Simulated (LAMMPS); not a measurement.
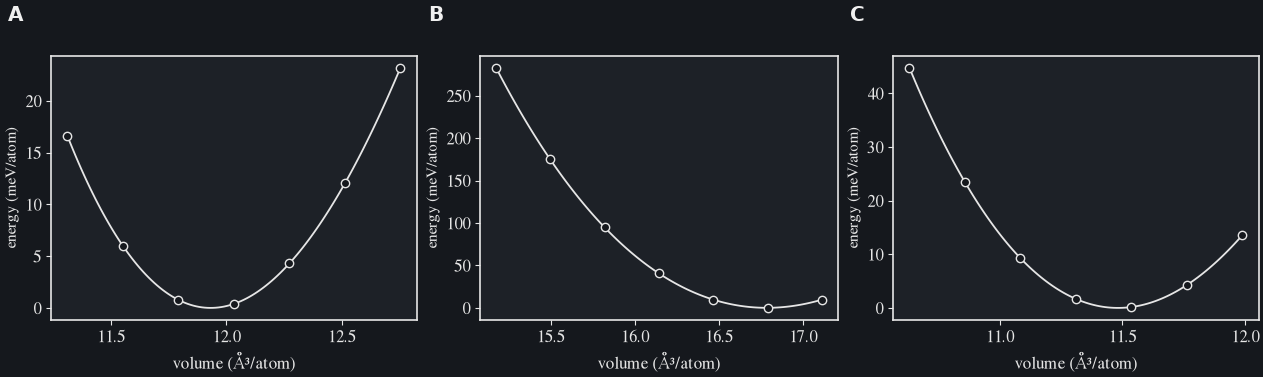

Each panel shows the energy against volume for one of these solids: AlFe₃, Fm-3m (No. 225); GaN, P6_3mc (No. 186); P, R-3m (No. 166).

Method: interatomic potential or force field; energies at scaled volumes of the given cell, shape and fractions fixed unless a setting frees them, counted from the fit's minimum, third-order Birch-Murnaghan fit (LAMMPS 22 Jul 2025 update 4).

### Match the panels to the solids.

A is AlFe₃ (energy from 0.39 meV/atom to 23.18 meV/atom, V0 11.93 Å³/atom, B0 149 GPa); B is P (energy from 0 meV/atom to 283 meV/atom, V0 16.79 Å³/atom, B0 497 GPa); C is GaN (energy from 0.16 meV/atom to 44.78 meV/atom, V0 11.48 Å³/atom, B0 206 GPa).

For GaN, limits of the calculation: the atomic fractions, and in a volume scan the shape, are frozen while scaling, which makes layered, chain and framework solids too stiff.

For P, limits of the calculation: UFF without charges types by coordination; cell outside the fitted systems; the method fails on this cell; the atomic fractions, and in a volume scan the shape, are frozen while scaling, which makes layered, chain and framework solids too stiff.

Timing: 3 timed runs behind this took 0.11 to 0.18 s of wall time each, on one thread of Arm Neoverse V1. Launch command: `lmp -in in.lammps -log none -nocite`. The hosts were shared, so the times are rough.
